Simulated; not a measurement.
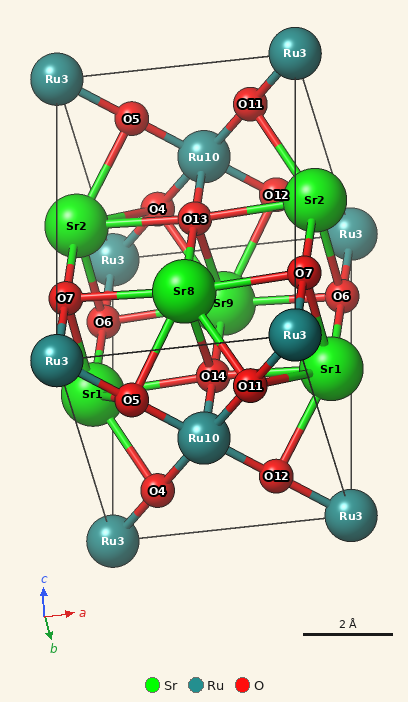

Figure 1. The input geometry (ball-and-stick view of the reduced cell, seen at an oblique angle; atoms are numbered from 1 in the order of the input).

Run report: Sr$_{2}$RuO$_{4}$, geometry relaxation (part 1 of 3)

The run: geometry relaxation of Sr$_{2}$RuO$_{4}$ (14 atoms in the cell). Method and program: DFT PBE+U, scalar-relativistic, plane waves, PAW, Ueff = 2.5 eV on Ru d.

The structure derives from an entry of the Crystallography Open Database. The run did not end well. Figures and captions count atoms from 1; the log counts them from 0 in places.

Input file
```yaml
crystal:
  lattice:
    - [1.9580249909, -1.9580248838, -6.4160783306]
    - [1.9580149738, -1.9580148601, 6.4160711859]
    - [-3.9160185088, -3.9160182882, -2.0e-09]
  atoms:
    - { symbol: Sr, position: [-0.3524517902, 0.3523801628, 7.42144e-05] }
    - { symbol: Sr, position: [-0.6475482098, 0.6476198372, -7.42144e-05] }
    - { symbol: Ru, position: [0.0, 0.0, 0.0], spin: 1.02 }
    - { symbol: O, position: [-0.2451722216, -0.245511625, -0.2456004353] }
    - { symbol: O, position: [0.2548277689, 0.254488385, -0.2543995589] }
    - { symbol: O, position: [-0.1625963301, 0.1625209082, -0.000322965] }
    - { symbol: O, position: [-0.8374036699, 0.8374790918, 0.000322965] }
    - { symbol: Sr, position: [0.147548209, 0.8523801718, 0.4999257832] }
    - { symbol: Sr, position: [-0.147548209, 1.1476198282, 0.5000742168] }
    - { symbol: Ru, position: [0.5, 0.5, 0.5], spin: -1.02 }
    - { symbol: O, position: [0.2451722216, 0.245511625, 0.2456004353] }
    - { symbol: O, position: [0.7451722311, 0.745511615, 0.2543995589] }
    - { symbol: O, position: [0.3374036917, 0.6625209176, 0.5003229611] }
    - { symbol: O, position: [-0.3374036917, 1.3374790824, 0.4996770389] }
basis:
  ecutwfc: 420
  ecutrho_ratio: 4
kpoints:
  mp_grid: { grid: [6, 6, 6] }
hamiltonian:
  xc: pbe
  hubbard:
    sites:
      - { species: Ru, l: d, u_eff: 2.5, starting_ns: start.occupation_matrices }
    ns_hold: { iters: 6 }
scf:
  occupations: { method: gaussian, width: 0.05 }
  lower_state_search: "off"
output:
  forces: true
  stress: true
  eigenvalues: true
  populations: true
magnetization:
  spin_polarized: true
relax:
  f_tol: 0.01
  max_steps: 40
  cell: { stress_tol: 0.1, fix: [volume] }
```

Run on 4 threads of AMD EPYC (Zen 4), 64 GiB of memory available, shared host.

Launch command:
```bash
dft run input.yaml --threads 4 --pin off --max-ram 10240MiB --backend cpu --events-out ev --progress --plain --runs-dir out
```

Log
```
Sr: projections on atomic orbitals take those of the free atom [Ar 3d10] 4s2 4p6 5s2, of charge +0.00 (hamiltonian.pseudopotentials.projection_atoms); the dataset's partial waves leave at most 2.8e-6 of an orbital's norm unspanned inside its sphere
Ru: projections on atomic orbitals take those of the free atom [Ar 3d10] 4s2 4p6 4d7 5s1, of charge +0.00 (hamiltonian.pseudopotentials.projection_atoms); the dataset's partial waves leave at most 8.1e-6 of an orbital's norm unspanned inside its sphere
O: projections on atomic orbitals take those of the free atom [He] 2s2 2p4, of charge +0.00 (hamiltonian.pseudopotentials.projection_atoms); the dataset's partial waves leave at most 1.9e-8 of an orbital's norm unspanned inside its sphere
hamiltonian.hubbard.sites[].starting_ns: atoms 2, 9 take their starting occupation matrices from start.occupation_matrices, whose run converged (SHA-256 )
Engine: dft, x86_64-unknown-linux-gnu
Pseudopotentials: kind: paw
Pseudopotential: Sr, paw, valence charge 10, recommended cutoff 420 eV (normal), Sr.paw
Pseudopotential: Ru, paw, valence charge 16, recommended cutoff 420 eV (normal), Ru.paw
Pseudopotential: O, paw, valence charge 6, recommended cutoff 420 eV (normal), O.paw
Functional definition: PBE
  parameter kappa = 0.804
  parameter beta = 0.06672455060314922
  exchange = pbe_x(kappa = kappa, mu = beta*pi^2/3)
  correlation = pbe_c(beta = beta)
Crystal: 14 atoms, lattice volume = 196.785 Å³
Basis set: ecut = 420 eV, 3843 PW (Γ), exchange–correlation on 96×96×80 points (8 copies of the dense FFT grid, shifted against one another)
Bands: 76, of which v1, the nominal top of the filled ones, is band 60 counted from 1 (59 counted from 0)
Symmetry: 2 space group operations
Space group: P-1 (ITA 2), of the structure as read, at distance tolerance 5.8e-5 Å
Magnetic group: BNS 14.79 (UNI 86), of the structure as read, at distance tolerance 5.8e-5 Å
k-points: 112 of 216
Non-local potential: Sr, projectors of the file, l = 0: 3, l = 1: 2, l = 2: 2
Non-local potential: Ru, projectors of the file, l = 0: 3, l = 1: 2, l = 2: 2, l = 3: 1
Non-local potential: O, projectors of the file, l = 0: 2, l = 1: 2, l = 2: 1
PAW form: soft (Blöchl's): semilocal exchange-correlation on the pseudo side does not see the compensation charge
PAW one-centre angular grid: Sr, 110 points (default); XC on 64 Gauss nodes
PAW one-centre angular grid: Ru, 590 points (default); XC on 64 Gauss nodes
PAW one-centre angular grid: O, 110 points (default); XC on 64 Gauss nodes
Initial density: superposition of atomic densities (chi_scale 0.1, normalization cell, long waves kept (reshape's long-wave potential 0.29 eV rms))
Starting moments: Σ|m| = 2.04 μB on 2 of 14 sites
Starting magnetic order: altermagnet, d-wave, bulk spin-momentum locking; spin-degenerate plane through Γ normal to [0 0 1] of the run's lattice
Initial wavefunctions: pseudopotential atomic-orbital guess
Functional: x = pbe(κ = 0.804, μ = 0.2195149727645171), c = pbe(β = 0.06672455060314922)
SCF iter   1: F=—  HF=-30501.193052 eV  |F-HF|=—  |Δ(HF+E_count)|=         —  Δρ=9.19e-2 (↑9.18e-2 ↓9.19e-2)  dr2=2.00e2  dr2_m=2.87e-1  M=0.000 μB ∫|m|=1.875 μB  β_m=0.30  ethr=3.10e-3  ⟨swp⟩=11.2  Hψ=94893  notcnv=0  defer=173
preconditioner: auto → Kerker (q_TF=auto, 2.512 Å⁻¹)  [metal: Δε(μ)=0.005 eV  Ē_g=13.523 eV  σ=0.050 eV  W_gap=0.06  n_scr=50 (ndim 8)  ℏωp=25.9 eV  f_vac=0.000  D(μ)=10.44/eV (n_scr^D=100)]
spin=Collinear: Kerker preconditioning applied to the charge; magnetization (m = ρ↑ − ρ↓) channel mixes plain (no charge-response kernel on spin).
SCF iter   2: F=—  HF=-30484.145820 eV  |F-HF|=—  |Δ(HF+E_count)|=    1.70e1  Δρ=4.09e-2 (↑4.09e-2 ↓4.09e-2)  dr2=2.25e1  dr2_m=6.72e-1  M=0.000 μB ∫|m|=3.115 μB  β_m=1.00  ethr=3.10e-3  ⟨swp⟩=4.1  Hψ=39715  notcnv=0  defer=1947
SCF iter   3: F=—  HF=-30481.599501 eV  |F-HF|=—  |Δ(HF+E_count)|=    2.55e0  Δρ=2.32e-2 (↑2.32e-2 ↓2.32e-2)  dr2=9.76e0  dr2_m=2.59e-2  M=0.000 μB ∫|m|=3.413 μB  β_m=1.00  ethr=3.10e-3  ⟨swp⟩=4.3  Hψ=29714  notcnv=0  defer=1884
SCF iter   4: F=—  HF=-30479.412253 eV  |F-HF|=—  |Δ(HF+E_count)|=    2.19e0  Δρ=1.29e-2 (↑1.29e-2 ↓1.29e-2)  dr2=1.91e0  dr2_m=1.25e-2  M=0.000 μB ∫|m|=3.417 μB  β_m=0.30  ethr=3.10e-3  ⟨swp⟩=4.5  Hψ=33784  notcnv=0  defer=2417
SCF iter   5: F=—  HF=-30479.044667 eV  |F-HF|=—  |Δ(HF+E_count)|=   3.68e-1  Δρ=7.41e-3 (↑7.41e-3 ↓7.41e-3)  dr2=5.36e-1  dr2_m=2.15e-3  M=0.000 μB ∫|m|=3.452 μB  β_m=1.00  ethr=1.59e-3  ⟨swp⟩=3.2  Hψ=34272  notcnv=0  defer=2484
SCF iter   6: F=—  HF=-30479.042949 eV  |F-HF|=—  |Δ(HF+E_count)|=   1.72e-3  Δρ=4.02e-3 (↑4.02e-3 ↓4.02e-3)  dr2=4.40e-1  dr2_m=9.98e-5  M=0.000 μB ∫|m|=3.469 μB  β_m=1.00  ethr=4.46e-4  ⟨swp⟩=2.4  Hψ=16106  notcnv=0  defer=2470
SCF iter   7: F=—  HF=-30478.979956 eV  |F-HF|=—  |Δ(HF+E_count)|=   6.30e-2  Δρ=2.80e-3 (↑2.80e-3 ↓2.80e-3)  dr2=1.55e-1  dr2_m=1.95e-4  M=0.000 μB ∫|m|=3.470 μB  β_m=0.30  ethr=3.66e-4  ⟨swp⟩=3.3  Hψ=21687  notcnv=0  defer=2499
Mixer restart at iter 7: flushing history
SCF iter   8: F=—  HF=-30478.948659 eV  |F-HF|=—  |Δ(HF+E_count)|=         —  Δρ=1.36e-3 (↑1.36e-3 ↓1.36e-3)  dr2=1.54e-2  dr2_m=4.54e-4  M=0.000 μB ∫|m|=3.478 μB  β_m=1.00  ethr=1.29e-4  ⟨swp⟩=3.6  Hψ=26858  notcnv=0  defer=2567
SCF iter   9: F=—  HF=-30478.952934 eV  |F-HF|=—  |Δ(HF+E_count)|=   4.28e-3  Δρ=9.68e-4 (↑9.68e-4 ↓9.68e-4)  dr2=1.16e-2  dr2_m=1.85e-5  M=0.000 μB ∫|m|=3.480 μB  β_m=1.00  ethr=1.28e-5  ⟨swp⟩=1.1  Hψ=14724  notcnv=0  defer=2559
SCF iter  10: F=—  HF=-30478.956598 eV  |F-HF|=—  |Δ(HF+E_count)|=   3.66e-3  Δρ=4.40e-4 (↑4.40e-4 ↓4.40e-4)  dr2=4.46e-3  dr2_m=2.32e-6  M=0.000 μB ∫|m|=3.482 μB  β_m=0.30  ethr=9.64e-6  ⟨swp⟩=3.0  Hψ=28155  notcnv=0  defer=2559
Mixer restart at iter 10: flushing history
spin-set hold released at iteration 10 (site moments contracting): the magnetisation degrees of freedom join the quasi-Newton model from the next iteration; the mixer history was flushed
SCF iter  11: F=—  HF=-30478.957428 eV  |F-HF|=—  |Δ(HF+E_count)|=   8.30e-4  Δρ=3.31e-4 (↑3.31e-4 ↓3.31e-4)  dr2=3.35e-3  dr2_m=4.79e-6  M=0.000 μB ∫|m|=3.484 μB  β_m=0.65  ethr=3.71e-6  ⟨swp⟩=1.0  Hψ=14483  notcnv=0  defer=2559
SCF iter  12: F=—  HF=-30478.958344 eV  |F-HF|=—  |Δ(HF+E_count)|=   9.16e-4  Δρ=1.70e-4 (↑1.70e-4 ↓1.70e-4)  dr2=1.04e-3  dr2_m=2.92e-6  M=0.000 μB ∫|m|=3.490 μB  β_m=0.78  ethr=2.79e-6  ⟨swp⟩=2.2  Hψ=20671  notcnv=0  defer=2559
SCF iter  13: F=—  HF=-30478.958308 eV  |F-HF|=—  |Δ(HF+E_count)|=   3.68e-5  Δρ=1.57e-4 (↑1.56e-4 ↓1.57e-4)  dr2=3.49e-4  dr2_m=2.29e-6  M=0.000 μB ∫|m|=3.493 μB  β_m=0.75  ethr=8.65e-7  ⟨swp⟩=2.0  Hψ=20728  notcnv=0  defer=2559
SCF iter  14: F=—  HF=-30478.958260 eV  |F-HF|=—  |Δ(HF+E_count)|=   4.70e-5  Δρ=4.22e-5 (↑4.22e-5 ↓4.22e-5)  dr2=1.72e-5  dr2_m=1.57e-6  M=0.000 μB ∫|m|=3.493 μB  β_m=0.85  ethr=2.90e-7  ⟨swp⟩=2.0  Hψ=25110  notcnv=0  defer=2559
SCF iter  15: F=—  HF=-30478.958191 eV  |F-HF|=—  |Δ(HF+E_count)|=   6.96e-5  Δρ=1.81e-5 (↑1.81e-5 ↓1.81e-5)  dr2=2.44e-6  dr2_m=2.66e-7  M=0.000 μB ∫|m|=3.492 μB  β_m=0.93  ethr=1.43e-8  ⟨swp⟩=2.0  Hψ=27182  notcnv=0  defer=2560
SCF iter  16: F=—  HF=-30478.958191 eV  |F-HF|=—  |Δ(HF+E_count)|=   5.14e-7  Δρ=1.60e-5 (↑1.60e-5 ↓1.60e-5)  dr2=1.54e-6  dr2_m=1.69e-8  M=0.000 μB ∫|m|=3.492 μB  β_m=0.79  ethr=2.03e-9  ⟨swp⟩=2.0  Hψ=25109  notcnv=0  defer=2560
SCF iter  17: F=—  HF=-30478.958191 eV  |F-HF|=—  |Δ(HF+E_count)|=   1.99e-7  Δρ=3.64e-6 (↑3.64e-6 ↓3.63e-6)  dr2=1.01e-7  dr2_m=1.77e-9  M=0.000 μB ∫|m|=3.492 μB  β_m=0.84  ethr=1.28e-9  ⟨swp⟩=2.0  Hψ=24355  notcnv=0  defer=2560
iter 18 did not close the SCF: its close was put off until two iterations running show no level that it waits for move by more than its bar (scf_convergence_deferred on its scf_iter line)
SCF iter  18: F=-30478.958191 eV  HF=-30478.958191 eV  |F-HF|=3.71e-9  |Δ(HF+E_count)|=   3.43e-8  Δρ=9.51e-7 (↑9.44e-7 ↓9.51e-7)  dr2=5.76e-9  dr2_m=4.58e-10  M=0.000 μB ∫|m|=3.492 μB  β_m=0.92  ethr=8.33e-11  ⟨swp⟩=19.0  Hψ=97739  notcnv=0
iter 19 did not close the SCF: its close was put off until two iterations running show no level that it waits for move by more than its bar (scf_convergence_deferred on its scf_iter line)
SCF iter  19: F=-30478.958191 eV  HF=-30478.958191 eV  |F-HF|=2.58e-10  |Δ(HF+E_count)|=   6.27e-9  Δρ=3.47e-7 (↑3.47e-7 ↓3.21e-7)  dr2=3.76e-10  dr2_m=9.18e-11  M=0.000 μB ∫|m|=3.492 μB  β_m=0.96  ethr=4.80e-12  ⟨swp⟩=1.0  Hψ=42368  notcnv=0
SCF iter  20: F=-30478.958191 eV  HF=-30478.958191 eV  |F-HF|=5.09e-11  |Δ(HF+E_count)|=  6.51e-10  Δρ=2.83e-7 (↑2.83e-7 ↓2.56e-7)  dr2=2.00e-10  dr2_m=5.58e-11  M=0.000 μB ∫|m|=3.492 μB  ethr=1.00e-12  ⟨swp⟩=1.0  Hψ=45152  notcnv=0
SCF 1 converged in 20 iterations: F = -30478.958191 eV  dr2 = 2.00e-10
  greatest PAW one-centre occupation: 0.999 electrons in one spin orbital (limit 2), on the Ru atom at site 9 (counted from 0), in its partial waves of l = 0
relax step   1: F+E_penalty+E_count = -30478.95819120 eV  Δ(F+E_penalty+E_count) = +0.000e0 eV  max|allowed force component| = 1.259e-2 eV/Å  Δτ_max = 0.0000 Å  P = +0.020 GPa  Ω = 196.785 Å³  fix = [volume]  reactions: volume +0.020 GPa  (20 SCF iters, dr2 threshold 1.00e-7 eV, accepted)
Initial density: handed on by an earlier stage of this run
Starting moments: Σ|m| = 2.04 μB on 2 of 14 sites; this step starts from the density that it was given
Initial wavefunctions: those handed on with the density
iter 1 solved again at ethr=7.86e-9 eV; its pass at ethr=3.10e-3 eV (dr2=9.44e-6 eV) is discarded
SCF iter   1: F=—  HF=-30478.958216 eV  |F-HF|=—  |Δ(HF+E_count)|=         —  Δρ=5.30e-5 (↑5.30e-5 ↓5.29e-5)  dr2=9.89e-6  dr2_m=3.01e-7  M=0.000 μB ∫|m|=3.492 μB  β_m=0.30  ethr=7.86e-9  ⟨swp⟩=2.0  Hψ=61459  notcnv=0
preconditioner: auto → Resta (q_TF=auto, 2.512 Å⁻¹)  ε∞=4.7  [insulator: Δε(μ)=0.463 eV  Ē_g=13.482 eV  σ=0.050 eV  W_gap=1.00  n_scr=50 (ndim 8)  ℏωp=25.9 eV  f_vac=0.018  D(μ)=0.00/eV (n_scr^D=0)  ε∞_Penn≈4.7]
spin=Collinear: Resta preconditioning applied to the charge; magnetization (m = ρ↑ − ρ↓) channel mixes plain (no charge-response kernel on spin).
SCF iter   2: F=—  HF=-30478.958215 eV  |F-HF|=—  |Δ(HF+E_count)|=   1.12e-6  Δρ=3.30e-5 (↑3.30e-5 ↓3.30e-5)  dr2=3.20e-6  dr2_m=1.67e-7  M=0.000 μB ∫|m|=3.492 μB  β_m=0.44  ethr=7.86e-9  ⟨swp⟩=2.0  Hψ=20361  notcnv=0
SCF iter   3: F=—  HF=-30478.958215 eV  |F-HF|=—  |Δ(HF+E_count)|=   1.31e-7  Δρ=1.45e-5 (↑1.45e-5 ↓1.45e-5)  dr2=7.67e-7  dr2_m=3.49e-8  M=-0.000 μB ∫|m|=3.492 μB  β_m=0.53  ethr=2.66e-9  ⟨swp⟩=2.0  Hψ=26533  notcnv=0
SCF iter   4: F=—  HF=-30478.958215 eV  |F-HF|=—  |Δ(HF+E_count)|=   1.80e-9  Δρ=2.99e-6 (↑2.99e-6 ↓2.99e-6)  dr2=6.45e-8  dr2_m=9.06e-10  M=0.000 μB ∫|m|=3.492 μB  β_m=0.62  ethr=6.39e-10  ⟨swp⟩=2.8  Hψ=28395  notcnv=0
SCF iter   5: F=—  HF=-30478.958215 eV  |F-HF|=—  |Δ(HF+E_count)|=   4.76e-9  Δρ=1.79e-6 (↑1.77e-6 ↓1.79e-6)  dr2=1.80e-8  dr2_m=3.38e-10  M=0.000 μB ∫|m|=3.492 μB  β_m=0.62  ethr=5.38e-11  ⟨swp⟩=2.0  Hψ=25947  notcnv=0
SCF iter   6: F=—  HF=-30478.958215 eV  |F-HF|=—  |Δ(HF+E_count)|=  4.55e-10  Δρ=7.00e-7 (↑6.96e-7 ↓7.00e-7)  dr2=2.26e-9  dr2_m=4.35e-11  M=0.000 μB ∫|m|=3.492 μB  β_m=0.69  ethr=1.50e-11  ⟨swp⟩=2.0  Hψ=23871  notcnv=0
SCF iter   7: F=—  HF=-30478.958215 eV  |F-HF|=—  |Δ(HF+E_count)|=   1.12e-9  Δρ=1.63e-7 (↑1.63e-7 ↓1.63e-7)  dr2=1.76e-10  dr2_m=3.00e-12  M=0.000 μB ∫|m|=3.492 μB  β_m=0.69  ethr=1.88e-12  ⟨swp⟩=4.1  Hψ=60505  notcnv=0
Mixer restart at iter 7: flushing history
SCF iter   8: F=—  HF=-30478.958215 eV  |F-HF|=—  |Δ(HF+E_count)|=         —  Δρ=1.52e-7 (↑1.50e-7 ↓1.52e-7)  dr2=1.49e-10  dr2_m=2.16e-12  M=0.000 μB ∫|m|=3.492 μB  β_m=0.69  ethr=1.00e-12  ⟨swp⟩=1.0  Hψ=17024  notcnv=0
SCF iter   9: F=—  HF=-30478.958215 eV  |F-HF|=—  |Δ(HF+E_count)|=   1.13e-7  Δρ=1.54e-6 (↑1.54e-6 ↓1.53e-6)  dr2=4.25e-9  dr2_m=1.18e-9  M=0.000 μB ∫|m|=3.492 μB  β_m=0.84  ethr=1.00e-12  ⟨swp⟩=3.5  Hψ=38840  notcnv=0
SCF iter  10: F=-30478.958215 eV  HF=-30478.958215 eV  |F-HF|=4.94e-9  |Δ(HF+E_count)|=   3.58e-8  Δρ=1.45e-6 (↑1.45e-6 ↓1.41e-6)  dr2=8.61e-9  dr2_m=1.10e-9  M=0.000 μB ∫|m|=3.492 μB  ethr=1.00e-12  ⟨swp⟩=4.0  Hψ=58240  notcnv=0
SCF 2 converged in 10 iterations: F = -30478.958215 eV  dr2 = 8.61e-9
relax step   2: F+E_penalty+E_count = -30478.95821539 eV  Δ(F+E_penalty+E_count) = -2.420e-5 eV  max|allowed force component| = 3.503e-3 eV/Å  Δτ_max = 0.0009 Å  P = +0.003 GPa  Ω = 196.785 Å³  fix = [volume]  reactions: volume +0.003 GPa  (10 SCF iters, dr2 threshold 9.91e-9 eV, accepted)
[... from here on the SCF iterations and repeated set-up lines of each step are left out, up to the last step ...]
SCF 3 converged in 15 iterations: F = -30478.958207 eV  dr2 = 2.66e-10
relax step   3: F+E_penalty+E_count = -30478.95820741 eV  Δ(F+E_penalty+E_count) = +7.982e-6 eV  max|allowed force component| = 9.030e-3 eV/Å  Δτ_max = 0.0010 Å  P = -0.001 GPa  Ω = 196.785 Å³  energy of the carried Pulay correction = -1.011e-16 eV  fix = [volume]  reactions: volume -0.001 GPa  (15 SCF iters, accepted)
SCF 4 converged in 15 iterations: F = -30478.958221 eV  dr2 = 1.08e-10
relax step   4: F+E_penalty+E_count = -30478.95822085 eV  Δ(F+E_penalty+E_count) = -1.345e-5 eV  max|allowed force component| = 1.319e-3 eV/Å  Δτ_max = 0.0007 Å  P = +0.002 GPa  Ω = 196.785 Å³  energy of the carried Pulay correction = -4.045e-16 eV  fix = [volume]  reactions: volume +0.002 GPa  (15 SCF iters, accepted)
SCF 5 converged in 15 iterations: F = -30478.958223 eV  dr2 = 9.90e-11
relax step   5: F+E_penalty+E_count = -30478.95822345 eV  Δ(F+E_penalty+E_count) = -2.595e-6 eV  max|allowed force component| = 1.346e-3 eV/Å  Δτ_max = 0.0003 Å  P = +0.002 GPa  Ω = 196.785 Å³  energy of the carried Pulay correction = -1.011e-16 eV  fix = [volume]  reactions: volume +0.002 GPa  (15 SCF iters, accepted)
SCF 6 converged in 23 iterations: F = -30478.958415 eV  dr2 = 9.81e-11
relax step   6: F+E_penalty+E_count = -30478.95841493 eV  Δ(F+E_penalty+E_count) = -1.915e-4 eV  max|allowed force component| = 3.587e-2 eV/Å  Δτ_max = 0.0176 Å  P = +0.007 GPa  Ω = 196.785 Å³  energy of the carried Pulay correction = +2.022e-16 eV  fix = [volume]  reactions: volume +0.007 GPa  (23 SCF iters, accepted)
SCF 7 converged in 20 iterations: F = -30478.959171 eV  dr2 = 3.98e-9
relax step   7: F+E_penalty+E_count = -30478.95917131 eV  Δ(F+E_penalty+E_count) = -7.564e-4 eV  max|allowed force component| = 7.814e-2 eV/Å  Δτ_max = 0.0253 Å  P = +0.019 GPa  Ω = 196.785 Å³  energy of the carried Pulay correction = +1.638e-14 eV  fix = [volume]  reactions: volume +0.019 GPa  (20 SCF iters, dr2 threshold 8.04e-8 eV, accepted)
SCF 8 converged in 20 iterations: F = -30478.961571 eV  dr2 = 4.52e-8
relax step   8: F+E_penalty+E_count = -30478.96157056 eV  Δ(F+E_penalty+E_count) = -2.399e-3 eV  max|allowed force component| = 1.640e-1 eV/Å  Δτ_max = 0.0492 Å  P = +0.064 GPa  Ω = 196.785 Å³  energy of the carried Pulay correction = -4.045e-16 eV  fix = [volume]  reactions: volume +0.064 GPa  (20 SCF iters, dr2 threshold 3.82e-7 eV, accepted)
SCF 9 converged in 17 iterations: F = -30478.965445 eV  dr2 = 6.46e-7
relax step   9: F+E_penalty+E_count = -30478.96544476 eV  Δ(F+E_penalty+E_count) = -3.874e-3 eV  max|allowed force component| = 1.472e-1 eV/Å  Δτ_max = 0.0153 Å  P = +0.092 GPa  Ω = 196.785 Å³  fix = [volume]  reactions: volume +0.092 GPa  (17 SCF iters, dr2 threshold 1.40e-6 eV, accepted)
SCF 10 converged in 22 iterations: F = -30478.954118 eV  dr2 = 1.25e-8
relax step  10: F+E_penalty+E_count = -30478.95411841 eV  Δ(F+E_penalty+E_count) = +1.133e-2 eV  max|allowed force component| = 2.182e-1 eV/Å  Δτ_max = 0.1910 Å  P = +0.438 GPa  Ω = 196.785 Å³  energy of the carried Pulay correction = -4.045e-16 eV  fix = [volume]  (22 SCF iters, dr2 threshold 1.35e-6 eV, rejected (line search))
SCF 11 converged in 25 iterations: F = -30478.986025 eV  dr2 = 4.26e-11
```

Time and hardware: the PBE+U fixed-volume relaxation behind this (14 atoms in its input) was stopped at its time limit after 19 min of wall time on 4 threads of AMD EPYC 9R14 (Zen 4). The machine was shared, and the program was a development build.
